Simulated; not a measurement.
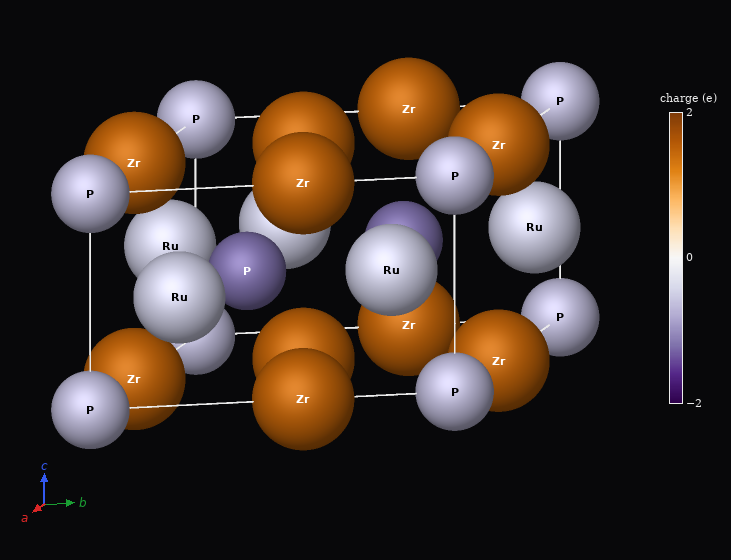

Shown here is a spheres-only view of the crystal, taken slightly off an axis. Atoms at the boundary of the simulation cell (the box) are drawn once for each face, edge or corner they touch. The atoms of this ZrPRu cell are coloured by their Bader charge.

Theory: DFT PBEsol, scalar-relativistic, plane waves, PAW. Numerical settings: 420 eV cutoff, a 6×6×10 grid in reciprocal space, Gaussian smearing of 0.1 eV, no spin polarisation.

Describe the charge distribution among the elements.

Most positive: Zr; most negative: P. Charges: about Zr +1.5 e; P -1.2 to -0.7 e; Ru -0.5 e.

Origin of the cell: a structure listed in the Materials Project. Earlier steps of the study, as a rule a relaxation of our own, may have changed the cell and positions, so they can lie some per cent off the listed ones. It went into a calculation with the program.

Time and hardware: a run of the PBEsol single point behind this (9 atoms in its input) took 2.1 min of wall time on 2 threads of Arm Neoverse V2, with a peak memory of 0.96 GiB. The host was shared, so the time is rough. The program was a development build.
